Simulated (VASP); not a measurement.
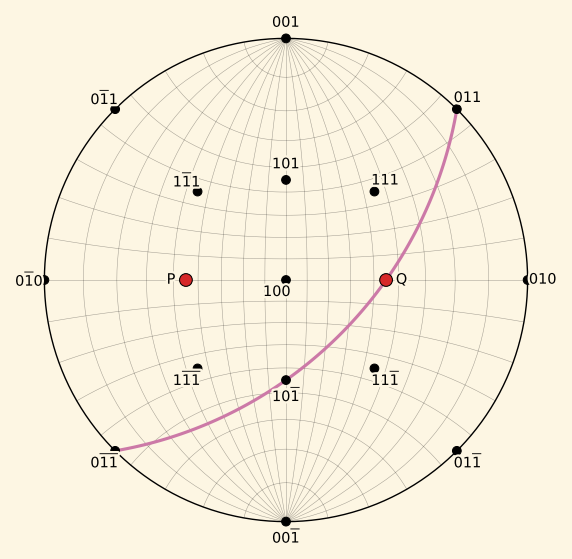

Crystal: ZnO, an entry of the Crystallography Open Database, as set up for an electronic-structure calculation. Stereographic projection of plane normals (upper hemisphere) centred on (1 0 0). Symmetry computed with spglib at a tolerance of 0.002 Å; standard conventional cell.

a = 4.629 Å, b = 4.629 Å, c = 4.629 Å, α = 90.00°, β = 90.00°, γ = 90.00°.

Question: Index the poles marked P, Q.

Answer: P is (1 −1 0), 45.0° from the centre; Q is (1 1 0), 45.0° from the centre.

Question: Which zone does the coloured great circle trace?

Answer: The zone [1 −1 1]: its poles satisfy h − k + l = 0.

Question: What is the angle between the normals of (1 0 −1) and (1 −1 −1), and what are their d_hkl = 1/|g|?

Answer: 35.3°; d = 3.273 Å and 2.673 Å.

The PBE single point behind this (2 atoms in its input) took 7.5 s (wall time) on one MPI rank of Intel Xeon Platinum 8559C (Emerald Rapids). Launch command: `mpirun -np 1 vasp_std > vasp.out`. The host was shared, so the time is rough.
